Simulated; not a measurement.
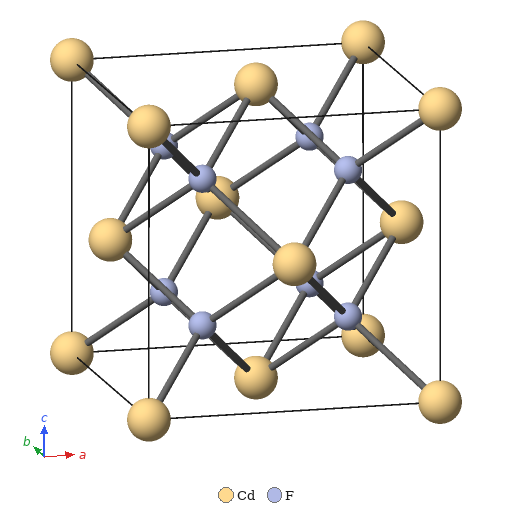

System: CdF₂, space group Fm-3m (No. 225). The picture shows the conventional cell.

The given structure:
```cif
data_structure
_symmetry_space_group_name_H-M 'P 1'
_symmetry_Int_Tables_number 1
_cell_length_a 3.8099
_cell_length_b 3.8099
_cell_length_c 3.8099
_cell_angle_alpha 60.000
_cell_angle_beta 60.000
_cell_angle_gamma 60.000
_cell_volume 39.10
loop_
_atom_site_label
_atom_site_type_symbol
_atom_site_fract_x
_atom_site_fract_y
_atom_site_fract_z
_atom_site_occupancy
Cd1 Cd 0.00000 0.00000 0.00000 1
F1 F 0.25000 0.25000 0.25000 1
F2 F 0.75000 0.75000 0.75000 1
```

One of the inputs:
```
crystal:
  lattice:
    - [0.0, 2.637816194, 2.637816194]
    - [2.637816194, 0.0, 2.637816194]
    - [2.637816194, 2.637816194, 0.0]
  atoms:
    - { symbol: Cd, position: [0.0, 0.0, 0.0] }
    - { symbol: F, position: [0.25, 0.25, 0.25] }
    - { symbol: F, position: [0.75, 0.75, 0.75] }
basis:
  ecutwfc: 500
kpoints:
  mp_grid: { grid: [8, 8, 8] }
hamiltonian:
  xc: r2scan
scf:
  occupations: { method: gaussian, width: 0.02 }
output:
  forces: true
  stress: true
  eigenvalues: true
  write_density: true
  write_potential: true
  elf: true
  volumetric_format: npy
relax:
  adjacent_minimum: "off"
  f_tol: 0.008
  max_steps: 50
  cell: { stress_tol: 0.08, p_target: 8.0 }
```

Launched with:
```bash
dft run input.yaml --threads 1 --pin off --max-ram 2560MiB --backend cpu --events-out ev --progress --plain --runs-dir out
```

Method: volume, enthalpy and cell of a crystal along a series of hydrostatic pressures at zero temperature, keeping its symmetry; changes are against the given cell; the k mesh follows the cell and the gap; plane waves with PAW datasets, Γ-centred k mesh. Level: r2SCAN, no spin polarisation.

- wave cutoff: 500 eV
- occupations: Gaussian
- k mesh at zero pressure: 8×8×8
- smearing width at zero pressure: 0.02 eV

Describe the result: the volume change against applied pressure. The applied pressure takes the values −3, 0, 3, 8, 15, 30, 60 GPa.

The volume change falls from 2.90 % at applied pressure −3 GPa to −24.02 % at 60 GPa.

| applied pressure (GPa) | volume change (%) |
| --- | --- |
| −3 | 2.90 |
| 0 | 0.00 |
| 3 | −2.45 |
| 8 | −5.90 |
| 15 | −9.80 |
| 30 | −16.01 |
| 60 | −24.02 |

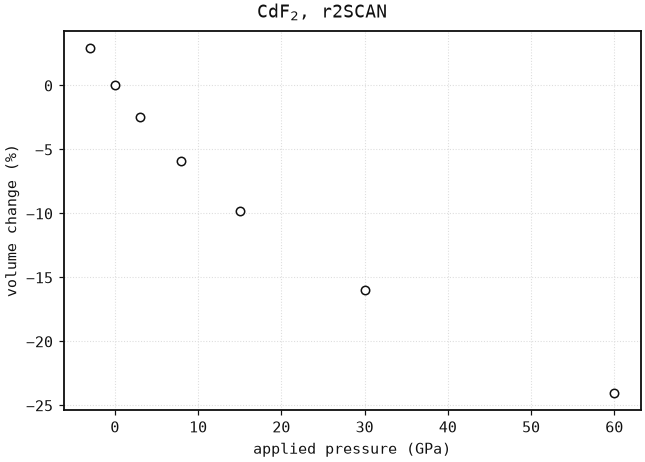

Timing: 6 of the runs behind this (inputs of 3 atoms) took 6.1 to 10 s of wall time each (median 8.6 s), on one thread of Arm Neoverse V2. The hosts were shared, and the program was a development build.
